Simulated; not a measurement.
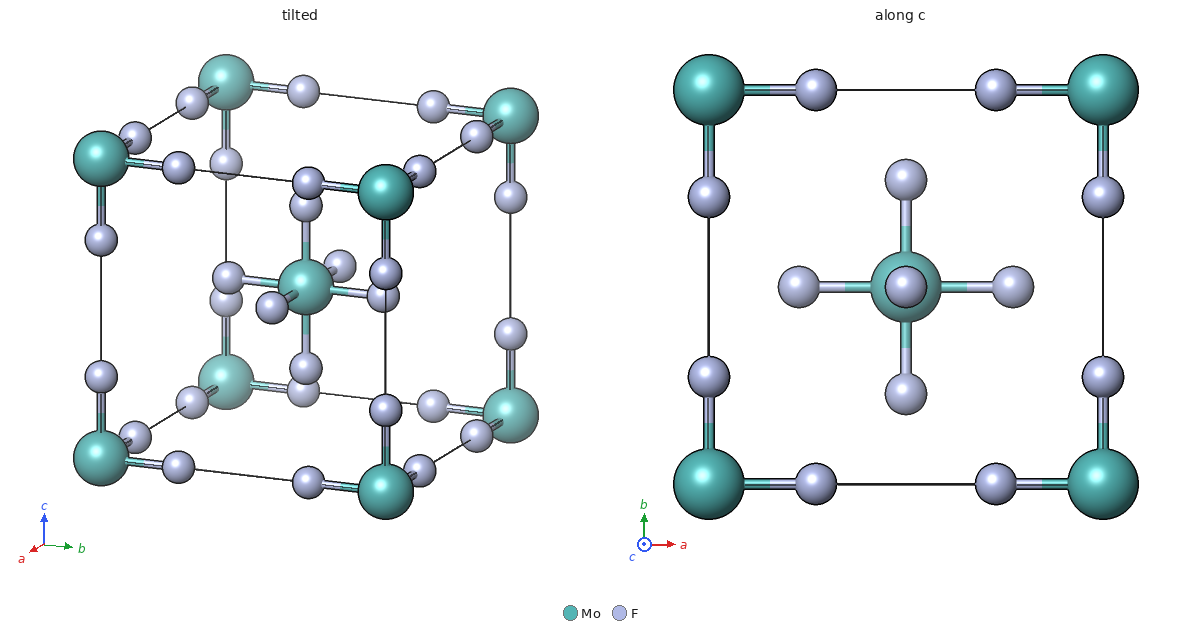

View slightly off an axis and along the c axis, drawn as a ball-and-stick model. Atoms at the boundary of the conventional unit cell (the box) are drawn once for each face, edge or corner they touch. Cell: a = 6.79 Å, b = 6.79 Å, c = 6.79 Å, α = 90.00°, β = 90.00°, γ = 90.00°.

The starting point was a structure listed in the Materials Project. Earlier steps of the study may have refined or changed the cell and positions. It was the input of a calculation with the program.

Question: Characterise what is shown.

Answer: The compound is MoF6. Symmetry: Im-3m (No. 229), body-centred cubic lattice. The cell has 14 atoms, namely 2 Mo, 12 F. The neighbours of Mo are six F in an octahedral arrangement at about 1.8 Å. The neighbours of F is one Mo at about 1.8 Å. The bonds build separate MoF6 groups.

Calculation details: DFT PBE+U, scalar-relativistic, plane waves, PAW; plane waves to 420 eV, k-points about 0.22 Å⁻¹ apart, Gaussian smearing of 0.02 eV, U_eff = 4.38 eV on Mo d, no spin polarisation.

Question: What does the calculation say: metal or gapped?

Answer: An insulator at this level, with a gap of 4.33 eV, indirect.

Question: List the Bader charges.

Answer: Mo +3.19 e; F -0.53 e.

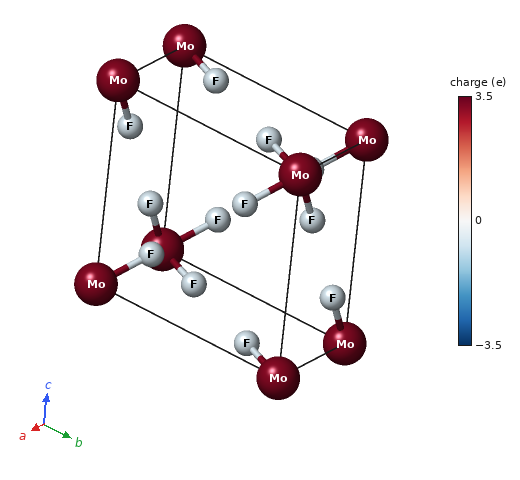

The atoms coloured by those charges. The run's cell of 7 atoms is drawn, so axes and origin can differ from the first picture.

Question: Has the structure come to rest?

Answer: Yes. All forces vanish to within 0.01 eV/Å. The pressure is 0.1 GPa, close to zero.

The PBE+U single point behind this (7 atoms in its input) took 87 s (wall time) on one thread of Intel Xeon at 2.7 GHz, with a peak memory of 0.74 GiB. Command: `dft run input.yaml --threads 1 --pin off --max-ram 2560MiB --backend cpu --events-out ev --progress --plain --runs-dir out`. The host was shared, so the time is rough. The program was a development build.
